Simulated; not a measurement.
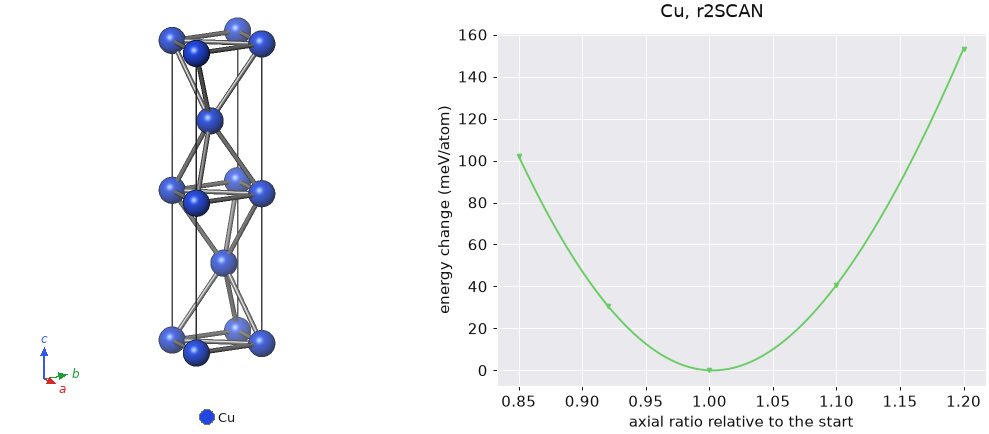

Plotted: energy change against relative axial ratio for Cu, space group P6_3/mmc (No. 194). The cell is drawn beside the plot.

Structure:
```yaml
crystal:
  lattice:
    - [2.52934, 0.00000, 0.00000]
    - [-1.26467, 2.19047, 0.00000]
    - [0.00000, 0.00000, 8.26394]
  atoms:
    - { symbol: Cu, position: [0.00000, 0.00000, 0.00000] }
    - { symbol: Cu, position: [0.33333, 0.66667, 0.25000] }
    - { symbol: Cu, position: [0.00000, 0.00000, 0.50000] }
    - { symbol: Cu, position: [0.66667, 0.33333, 0.75000] }
```

Computed with an electronic-structure code: deformation of a crystal at fixed volume, lengths along the axis scaled against those across it, fractional coordinates fixed, by plane-wave density functional theory with PAW datasets, free energies less that of the undisturbed cell, pressure positive in compression; scalar-relativistic. Level: r2SCAN, no spin polarisation.

wave cutoff 500 eV; k mesh 24×24×8; occupations Gaussian; smearing width 0.15 eV; k shift (0, 0, 0) (mesh steps); start relaxed; path axial; axis direction (0, 0, 1) (Cartesian unit vector).

From this curve and the settings, what does the calculation give for the pressure at the same points?

The pressure goes from 4.192 GPa at relative axial ratio 0.85 to 6.897 GPa at 1.20, not monotonically, with a low of −0.017 GPa at 1.00.

| axial ratio relative to the start | pressure (GPa) |
| --- | --- |
| 0.85 | 4.192 |
| 0.92 | 1.196 |
| 1.00 | −0.017 |
| 1.10 | 1.745 |
| 1.20 | 6.897 |

Caveats: the atomic fractions, and in a volume scan the shape, are frozen while scaling, which makes layered, chain and framework solids too stiff.

Time and hardware: 5 of the runs behind this (r2SCAN single point; inputs of 4 atoms) took 28 to 29 s of wall time each (median 29 s), on one thread of AMD EPYC 9R45 (Zen 5). Launch command: `dft run input.yaml --threads 1 --pin off --max-ram 2560MiB --backend cpu --events-out ev --progress --plain --runs-dir out`. The hosts were shared, so the times are rough. The program was a development build.
